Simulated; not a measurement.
## Run report: Ta₁₅GeO₄₀, single-point calculation (part 1 of 2)

The run: single-point calculation of Ta₁₅GeO₄₀ (defect cell, 56 atoms in the cell). Method and program: DFT PBE, scalar-relativistic, plane waves, PAW, spin-polarised.

The structure derives from a Materials Project entry.

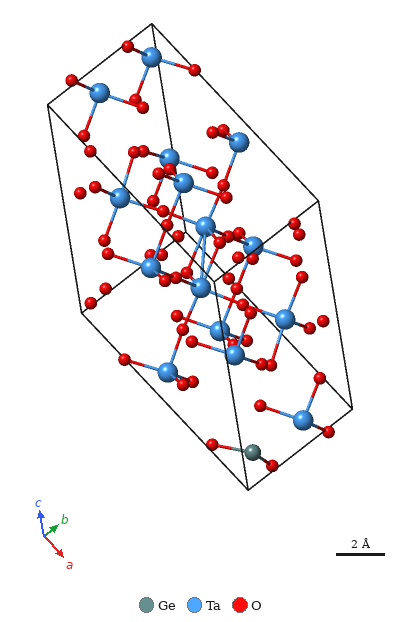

Fig. 1: The structure as given in the input (ball-and-stick view of the cell of the calculation, seen slightly off an axis). An atom can appear more than once, as a periodic image.

The input:
```yaml
crystal:
  lattice:
    - [-8.837244, -6.653524, 0.0]
    - [8.837244, -6.653524, 0.0]
    - [0.485456, 6.653524, 8.919466]
  atoms:
    - { symbol: Ge, position: [0.953148229, 0.146248596, 0.0841387803] }
    - { symbol: Ta, position: [0.4565330708, 0.1183087787, 0.5592489185] }
    - { symbol: Ta, position: [0.4561334161, 0.1168711665, 0.0572242653] }
    - { symbol: Ta, position: [0.9625979444, 0.1162406652, 0.5713387616] }
    - { symbol: Ta, position: [0.9556343058, 0.6165522937, 0.0572556464] }
    - { symbol: Ta, position: [0.4704588735, 0.6242952093, 0.5711284382] }
    - { symbol: Ta, position: [0.45467435, 0.6198421057, 0.0590591974] }
    - { symbol: Ta, position: [0.9533969537, 0.6063670694, 0.5441047194] }
    - { symbol: Ta, position: [0.0744156495, 0.4003371085, 0.4593002592] }
    - { symbol: Ta, position: [0.5538762358, 0.4008354018, 0.9394058631] }
    - { symbol: Ta, position: [0.5556457361, 0.3984409283, 0.4380920119] }
    - { symbol: Ta, position: [0.0558061727, 0.3950949344, 0.9503318941] }
    - { symbol: Ta, position: [0.0552335612, 0.8981854123, 0.4381460479] }
    - { symbol: Ta, position: [0.5704930594, 0.9098970488, 0.9501738811] }
    - { symbol: Ta, position: [0.5577736561, 0.9007650088, 0.4428694832] }
    - { symbol: Ta, position: [0.0538448486, 0.8888124159, 0.927216109], spin: -0.02 }
    - { symbol: O, position: [0.0323664556, 0.2577050694, 0.275089601] }
    - { symbol: O, position: [0.5027375423, 0.2604739357, 0.747814472] }
    - { symbol: O, position: [0.4974398086, 0.2556871218, 0.2438712331] }
    - { symbol: O, position: [0.0136860323, 0.2507991142, 0.7644198663] }
    - { symbol: O, position: [0.0034800787, 0.7620016581, 0.2438182895] }
    - { symbol: O, position: [0.5287660304, 0.7662460397, 0.7641227277] }
    - { symbol: O, position: [0.5071018003, 0.7605712965, 0.2519104387] }
    - { symbol: O, position: [0.0072326411, 0.7468697285, 0.7386064853], spin: 0.13 }
    - { symbol: O, position: [1.0236257085, 0.263080641, 0.522402316] }
    - { symbol: O, position: [0.5041825361, 0.2586394212, 0.9977253034] }
    - { symbol: O, position: [0.5062158941, 0.2587707894, 0.4987376077] }
    - { symbol: O, position: [0.9852988365, 0.2561696436, 1.0043605019] }
    - { symbol: O, position: [1.0005067214, 0.7477491793, 0.4860040242] }
    - { symbol: O, position: [0.5135289812, 0.765114558, 1.0057508168] }
    - { symbol: O, position: [0.5078352419, 0.7604009857, 0.5030483675] }
    - { symbol: O, position: [1.0097280142, 0.753145675, 0.9942681521] }
    - { symbol: O, position: [0.928870801, 0.4505962706, 0.3636364485] }
    - { symbol: O, position: [0.4152260421, 0.4635179453, 0.863072277] }
    - { symbol: O, position: [0.4179101424, 0.4626790595, 0.3685609523] }
    - { symbol: O, position: [0.9186519408, 0.4544227374, 0.8653702779] }
    - { symbol: O, position: [0.9209598759, 0.9658583695, 0.3685511379] }
    - { symbol: O, position: [0.4257931728, 0.9616921562, 0.8652120567] }
    - { symbol: O, position: [0.4184609513, 0.9621906252, 0.3646271673] }
    - { symbol: O, position: [0.900368579, 0.9060320361, 0.7899657605], spin: 0.64 }
    - { symbol: O, position: [0.0448400241, 0.040233409, 0.0700268151], spin: 0.11 }
    - { symbol: O, position: [0.5952298147, 0.0578770583, 0.6381213594] }
    - { symbol: O, position: [0.5989345005, 0.0618617471, 0.1412730997] }
    - { symbol: O, position: [0.0949200498, 0.0447063127, 0.6387649124] }
    - { symbol: O, position: [0.095064349, 0.5581012253, 0.1412261301] }
    - { symbol: O, position: [0.6097612329, 0.5597850323, 0.6385357598] }
    - { symbol: O, position: [0.5930668718, 0.5574028575, 0.1354044908] }
    - { symbol: O, position: [0.0987595737, 0.5559552657, 0.6394331327], spin: 0.02 }
    - { symbol: O, position: [0.7633122249, 0.0344189358, 0.0038183121] }
    - { symbol: O, position: [0.2553281261, 0.0082870972, 0.4981064755] }
    - { symbol: O, position: [0.2566775319, -0.0002233686, -0.005204708] }
    - { symbol: O, position: [0.7583505494, 0.0109475902, 0.5034106988] }
    - { symbol: O, position: [0.7544614302, 0.5088378983, -0.0019625377] }
    - { symbol: O, position: [0.2746474579, 0.5141187078, 0.5222551927] }
    - { symbol: O, position: [0.2561254812, 0.5079065014, 0.0057257136] }
    - { symbol: O, position: [0.7537497456, 0.5012666879, 0.4855648728] }
magnetization:
  spin_polarized: true
basis:
  ecutwfc: 420
  fft_grid_basis: typed
kpoints:
  mp_grid: { grid: [2, 2, 2] }
hamiltonian:
  xc: pbe
  pseudopotentials: { kind: paw }
scf:
  occupations: { method: gaussian, width: 0.05 }
  n_extra_bands: 20
output:
  forces: true
  stress: false
  eigenvalues: true
  bader: false
  write_density: false
  volumetric_format: npy
  populations: true
  band_densities:
    - { e_range: [-1.19, -0.58] }
    - { e_range: [0.58, 1.19] }
    - { e_range: [0.56, 0.65] }
  dos:
    e_range: [-30, 8]
    de: 0.02
    method: { smearing: { sigma: 0.03, scheme: gaussian } }
    projected: { site_lists: { Ge: [Ge], O: [O], Ta: [Ta] } }
checkpoint:
  read: start.run
  write: ck
  compress: false
  write_wavefunctions: false
  write_every: 100000
```

Run on 8 threads of Arm Neoverse N1, 98 GiB of memory available, shared host.

Launched with:
```bash
dft run input.yaml --threads 8 --pin off --max-ram 16384MiB --backend cpu --events-out ev --progress --plain --runs-dir out
```

The program's output:
```
Warning: the band count 245 (scf.n_extra_bands) hosts the net moment |M| = 0.8800 μB (N_el = 449) but caps the reachable moment at 2·n_bands − N_el = 41.0000 μB, below the 281 bands that the automatic rule leaves for it — a moment growing past the seed, or the majority channel's smearing tail, pins there with fewer empty majority states than that count leaves; raise or omit scf.n_extra_bands unless the cap is intended
Warning: checkpoint.read: spin seed differs: saved 1bdfa1630ab9…, current 95fa226359bd…; the loaded state replaces the seed-built initial guess (but the starting_ns of a DFT+U solve that opens without the state's occupation matrices), so the run may converge into the producing seed's basin, or, where the symmetry group that follows from this deck's starting moments and starting_ns does not hold the saved magnetisation, lose that magnetisation at its first build. Where atoms have moved since the state was saved, this difference can also decide whether moments are moved with them. A self-consistent run of this deck without the state starts from its starting moments and, under a DFT+U term, its starting_ns
scf.n_extra_bands = 20 over 225 filled bands (N_el = 449.0): the run solves 245 bands
Engine: dft, aarch64-unknown-linux-gnu
Pseudopotentials: kind: paw
Pseudopotential: Ge, paw, valence charge 14, recommended cutoff 420 eV (normal), Ge.paw
Pseudopotential: Ta, paw, valence charge 13, recommended cutoff 420 eV (normal), Ta.paw
Pseudopotential: O, paw, valence charge 6, recommended cutoff 420 eV (normal), O.paw
Functional definition: PBE
  parameter kappa = 0.804
  parameter beta = 0.06672455060314922
  exchange = pbe_x(kappa = kappa, mu = beta*pi^2/3)
  correlation = pbe_c(beta = beta)
Crystal: 56 atoms, lattice volume = 1048.908 Å³
Basis set: ecut = 420 eV, 20569 PW (Γ), exchange–correlation on 150×150×150 points (8 copies of the dense FFT grid, shifted against one another)
Bands: 245, of which v1, the nominal top of the filled ones, is band 225 counted from 1 (224 counted from 0)
Symmetry: 1 space group operations
Space group: P1 (ITA 1), of the structure as read, at distance tolerance 1.0e-4 Å
Magnetic group: BNS 1.1 (UNI 1), of the structure as read, at distance tolerance 1.0e-4 Å
k-points: 8
Non-local potential: Ge, projectors of the file, l = 0: 2, l = 1: 2, l = 2: 3, l = 3: 1
Non-local potential: Ta, projectors of the file, l = 0: 3, l = 1: 2, l = 2: 2, l = 3: 1
Non-local potential: O, projectors of the file, l = 0: 2, l = 1: 2, l = 2: 1
PAW form: soft (Blöchl's): semilocal exchange-correlation on the pseudo side does not see the compensation charge
PAW one-centre angular grid: Ge, 590 points (default); XC on 64 Gauss nodes
PAW one-centre angular grid: Ta, 590 points (default); XC on 64 Gauss nodes
PAW one-centre angular grid: O, 110 points (default); XC on 64 Gauss nodes
Initial density: read from a saved state, or passed on in memory by an earlier SCF of this step, an earlier step, the calling program or the single point that the run made first
Stability of the state it starts from, as read at its close in the collinear treatment: not read negative (Ritz values of 1 − χ₀K, real part plus size of imaginary part, from 1.0 to 1.0, by its mixing steps under no symmetry); its run was given moments
Starting moments: Σ|m| = 0.92 μB on 5 of 56 sites; this step starts from the density that it was given
Initial wavefunctions: pseudopotential atomic-orbital guess
Functional: x = pbe(κ = 0.804, μ = 0.2195149727645171), c = pbe(β = 0.06672455060314922)
iter 1 solved again at ethr=3.83e-8 eV; its pass at ethr=3.10e-3 eV (dr2=1.72e-4 eV) is discarded
SCF iter   1: F=—  HF=-176025.466286 eV  |F-HF|=—  |Δ(HF+E_count)|=         —  Δρ=9.76e-7 (↑6.92e-7 ↓9.76e-7)  dr2=3.15e-8  dr2_m=1.31e-9  M=1.000 μB ∫|m|=1.182 μB  β_m=0.30  ethr=3.83e-8  ⟨swp⟩=4.3  Hψ=27369  notcnv=0
preconditioner: auto → Resta (q_TF=auto, 2.369 Å⁻¹)  ε∞=4.7  [insulator: Δε(μ)=1.175 eV  Ē_g=10.809 eV  σ=0.050 eV  W_gap=1.00  n_scr=232 (ndim 8)  ℏωp=20.8 eV  f_vac=0.304  D(μ)=0.00/eV (n_scr^D=0)  ε∞_Penn≈4.7]
spin=Collinear: Resta preconditioning applied to the charge; magnetization (m = ρ↑ − ρ↓) channel mixes plain (no charge-response kernel on spin).
SCF iter   2: F=—  HF=-176025.467026 eV  |F-HF|=—  |Δ(HF+E_count)|=   7.40e-4  Δρ=6.37e-7 (↑5.55e-7 ↓6.37e-7)  dr2=1.81e-8  dr2_m=4.35e-10  M=1.000 μB ∫|m|=1.182 μB  β_m=0.50  ethr=7.03e-12  ⟨swp⟩=9.4  Hψ=15147  notcnv=0
SCF iter   3: F=-176025.467026 eV  HF=-176025.467026 eV  |F-HF|=4.89e-9  |Δ(HF+E_count)|=   6.72e-9  Δρ=3.71e-7 (↑3.43e-7 ↓3.71e-7)  dr2=7.99e-9  dr2_m=1.03e-10  M=1.000 μB ∫|m|=1.182 μB  ethr=4.04e-12  ⟨swp⟩=1.0  Hψ=9771  notcnv=0
SCF 1 converged in 3 iterations: F = -176025.467026 eV  dr2 = 7.99e-9
  greatest PAW one-centre occupation: 1.000 electrons in one spin orbital (limit 2), on the Ta atom at site 15 (counted from 0), in its partial waves of l = 0
NSCF: frozen V_eff on 8 k-points
SCF converged after 3 iterations
Magnetization: 1.0000 μB (225.0000 up, 224.0000 down)
Absolute magnetization: 1.1830 μB (∫|ρ↑−ρ↓|, with the PAW one-centre terms)
Spin contamination: 0.0059 ħ² per cell (⟨S²⟩ above its minimum at these occupations)
Per-site moments (μB) at R_I (Å): [(-0.00032271859947142237, 0.7196205999748054), (-6.850233980859715e-7, 0.7671108646131366), (-0.0003047244112349962, 0.7692314010084427), (9.814218089753474e-7, 0.7708654261213317), (-0.0003059512873598968, 0.7693408488605374), (1.2922069888665327e-6, 0.7707463094817746), (-7.792376271311549e-6, 0.7698892793863575), (-0.00012452020634088734, 0.7781130710455861), (0.000447144453539753, 0.77870639293116), (-6.646287322178363e-6, 0.7715762907902984), (-8.772105245887764e-5, 0.7663845652939498), (-8.718214516885372e-5, 0.7661788102211471), (-8.916282740233709e-5, 0.7663246656843402), (-8.716485174655312e-5, 0.7662820644603442), (5.5133580136672295e-6, 0.771794448106342), (-0.022535655736887386, 0.7802300639278158), (0.002811363298058886, 0.7196205999748054), (1.175596863669781e-7, 0.7931748090806212), (1.32648776141014e-5, 0.7913484232266282), (8.466541729639442e-7, 0.7891099444034768), (1.4642321187168577e-5, 0.7912541969859742), (-1.2710053562747195e-7, 0.7890777204966446), (6.228345293527384e-7, 0.7915512081681535), (0.13476334345741195, 0.7937295193142063), (-2.31686384419038e-6, 0.7877683083830949), (3.297432843615034e-7, 0.7896780135987026), (2.395075327290455e-5, 0.787398246914003), (9.58854446263911e-5, 0.7269583144185505), (0.0009248966168055657, 0.7835714333131135), (-1.9587421832037898e-5, 0.7939228938224545), (-5.979752335972094e-5, 0.7887953330518008), (-0.0015805495875627139, 0.7883280750822881), (0.0012447729687110585, 0.77870639293116), (4.127359091600897e-6, 0.7715762907902984), (2.1012097887056603e-5, 0.7663845652939498), (-3.933649712138111e-5, 0.7661788102211471), (2.1214249931672862e-5, 0.7663246656843402), (-3.888096189179175e-5, 0.7662820644603442), (1.0162251763928346e-5, 0.771794448106342), (0.6368749851671162, 0.7802300639278158), (0.1050319155245054, 0.7254004966725868), (3.438302360813676e-5, 0.7671108646131366), (-6.15539904061159e-5, 0.7692314010084427), (0.000606561596215959, 0.7708654261213317), (-5.94552330939672e-5, 0.7693408488605374), (0.0005791654782643989, 0.7707463094817746), (-6.786859787103498e-7, 0.7698892793863575), (0.017893778678341007, 0.7781130710455861), (7.976731879445048e-5, 0.7268844544451907), (2.4954762668168537e-5, 0.7875530221451231), (-0.001567335483012265, 0.7885131723017804), (-5.865127622062761e-5, 0.7886534418214465), (5.94593935157332e-7, 0.7894824048986305), (-3.020573833606167e-6, 0.78738126040409), (-1.9301444849400352e-5, 0.7935226688475391), (0.0008924429637739287, 0.783489592103374)]
Free energy (F): -176025.467026 eV
Harris-Foulkes:  -176025.467026 eV  (|F-HF|=4.89e-9)
Internal energy: -176025.467026 eV  (E = F + TS)
E sigma→0 (E₀):  -176025.467026 eV
Fermi energy:    3.408761 eV
--- Per-component energies (eV) ---
  E_band       = -5886.673439
  E_kinetic    = 12517.220651
  E_local      = -46235.399494  (includes V_loc(G=0)·N_el)
  E_nonlocal   = 2573.230315
  E_hartree    = 17773.555511
  E_xc         = -6262.715860
  E_vxc        = -6832.746734  (∫ρ·V_xc dr)
  E_paw        = -134306.650476  (= ΣΔE_a)
  E_vpaw       = -3456.191995  (= ΣTr[D̂ρ^β])
  E_aug_tail   = 0.100192  (compensation charges beyond the density's cutoff)
  E_ewald      = -22084.807864
  E_smearing   = -0.000000  (= −TS)
  E_closure    = -0.000000  (closes the sum)
  Σ components = -176025.467026   (vs F -176025.467026, Δ=0.00e0)
--- Forces (eV/Å), atoms counted from 1 ---
  atom   1  Ge    -0.02093053    -0.00006271     0.00095348
  atom   2  Ta     0.00376560    -0.00050712    -0.00241500
  atom   3  Ta     0.00142148    -0.00153944     0.00307951
  atom   4  Ta     0.00818590    -0.00092039     0.00207929
  atom   5  Ta    -0.01955546     0.00667236     0.00037544
  atom   6  Ta    -0.01389503     0.00415087    -0.00497966
  atom   7  Ta    -0.02424761    -0.00221993    -0.00768292
  atom   8  Ta     0.01817696    -0.00041748     0.00789193
  atom   9  Ta    -0.02736802    -0.00205897    -0.00597627
  atom  10  Ta     0.01855804    -0.00115075     0.00377266
  atom  11  Ta     0.01894987     0.00015101     0.01073370
  atom  12  Ta     0.01938315    -0.00205007     0.00050129
  atom  13  Ta    -0.00589841     0.00189278     0.00459228
  atom  14  Ta     0.00038238     0.00045387    -0.00403372
  atom  15  Ta     0.00293815     0.00292614     0.00025198
  atom  16  Ta     0.02780077     0.00332237    -0.00261211
  atom  17  O      0.00574990    -0.00128061     0.00043474
  atom  18  O      0.00383089     0.00001242     0.00065977
  atom  19  O      0.00340429    -0.00057214    -0.00103862
  atom  20  O     -0.00174727    -0.00053958     0.00271307
  atom  21  O     -0.00017675     0.00124847    -0.00163862
  atom  22  O     -0.00532351     0.00257419     0.00005436
  atom  23  O     -0.00397518     0.00169809    -0.00038266
  atom  24  O     -0.00365003     0.00005605    -0.00965604
  atom  25  O      0.00134138     0.00379693     0.00315373
  atom  26  O      0.00021801    -0.00161936     0.00197788
  atom  27  O     -0.00123481     0.00342033    -0.00248393
  atom  28  O     -0.00068852    -0.00501204     0.00146337
  atom  29  O     -0.00022480    -0.00370204    -0.00187618
  atom  30  O      0.00190117     0.00074760    -0.00156720
  atom  31  O      0.00062554     0.00480420    -0.00133397
  atom  32  O     -0.00188505    -0.01119591    -0.00236160
  atom  33  O      0.00722610     0.00001765     0.01338096
  atom  34  O      0.00083174     0.00072798    -0.01756884
  atom  35  O      0.00284023    -0.00268062    -0.01647843
  atom  36  O     -0.00287873    -0.00191935    -0.01462147
  atom  37  O      0.00402029     0.00122873     0.00204549
  atom  38  O     -0.00107134     0.00118360     0.00108030
  atom  39  O     -0.00312468    -0.00107984     0.00061503
  atom  40  O     -0.00865158     0.00136714     0.01106736
  atom  41  O     -0.00002881    -0.00177726    -0.01259613
  atom  42  O     -0.00523206    -0.00250025    -0.00040591
  atom  43  O      0.00305356     0.00018843    -0.00010347
  atom  44  O     -0.00215992     0.00071214    -0.00326903
  atom  45  O      0.00594920    -0.00055747     0.01574414
  atom  46  O     -0.00427028    -0.00383896     0.01550427
  atom  47  O     -0.00042481     0.00083455     0.01897233
  atom  48  O     -0.00022641     0.00124382    -0.01350037
  atom  49  O      0.00031992     0.00429423     0.00376019
  atom  50  O     -0.00011402    -0.00227580    -0.00095000
  atom  51  O     -0.00402051     0.00504462    -0.00068625
  atom  52  O      0.00029307    -0.00542261     0.00129874
  atom  53  O      0.00017508    -0.00033431    -0.00012335
  atom  54  O      0.00244785    -0.00432892     0.00225393
  atom  55  O      0.00090708     0.00260335    -0.00156656
  atom  56  O     -0.00168799     0.00418975     0.00149708
  max |Σ_I F_I| component: 5.49e-6 eV/Å
--- Band table (eV; the first three rows and the last of 16) ---
```

The run behind this (56 atoms in its input, 3 SCF iterations) took 7.3 min of wall time on 8 threads of Arm Neoverse N1. The machine was shared, so the time is rough. The program was a development build.
